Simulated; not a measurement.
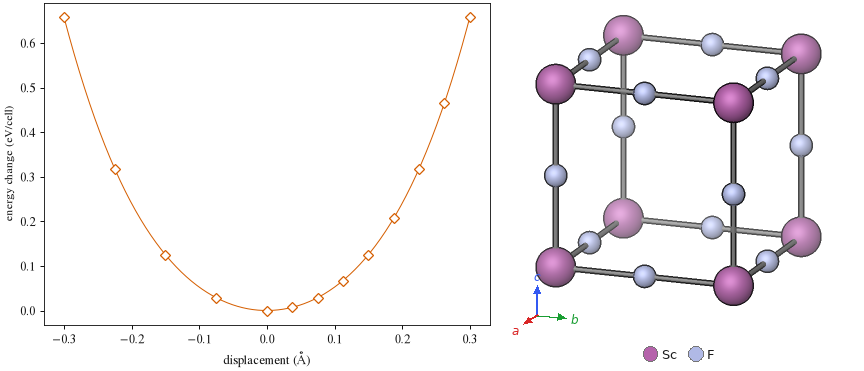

Figure. Energy change against displacement for ScF₃, space group Pm-3m (No. 221). The cell is drawn beside the plot.

The points at displacement −0.225, −0.075, 0.15 and 0.3 follow from computed ones by symmetry.

The energy rises on both sides of the starting structure, which is therefore the lowest of these points. The energy change is 0.6574 eV/cell at displacement −0.3000 Å and 0.6574 eV/cell at 0.3000 Å; the lowest computed point is at displacement 0.0000 Å (0.0000 eV/cell), in a single well. The harmonic force constant k (E = k x²/2 near the start) is 9.97 eV/Å².

Calculation: all atoms of one element of a crystal moved along a line, all else fixed, by plane-wave density functional theory with PAW datasets, free energies less that of the undisturbed cell; scalar-relativistic. Level: r2SCAN, no spin polarisation.

```csv
setting,value
wave cutoff,500 eV
k mesh,6×6×6
occupations,Gaussian
smearing width,0.05 eV
k shift,"(0, 0, 0) (mesh steps)"
start,as given
moved element,Sc
direction,"(1, 0, 0) (Cartesian unit vector)"
```

Starting cell:
```xyz
4
Lattice="4.0125 0.0000 0.0000 0.0000 4.0125 0.0000 0.0000 0.0000 4.0125" Properties=species:S:1:pos:R:3 pbc="T T T"
Sc    0.0000    0.0000    0.0000
F     2.0062    0.0000    0.0000
F     0.0000    2.0062    0.0000
F     0.0000    0.0000    2.0062
```

Keep in mind: reference crystal is not relaxed.

Cost: 9 of the runs behind this (r2SCAN single point; inputs of 4 atoms) took 4.2 to 12 s of wall time each (median 12 s), on one thread of Arm Neoverse V1. Launch command: `dft run input.yaml --threads 1 --pin off --max-ram 2560MiB --backend cpu --events-out ev --progress --plain --runs-dir out`. The hosts were shared with other jobs. The program was a development build.
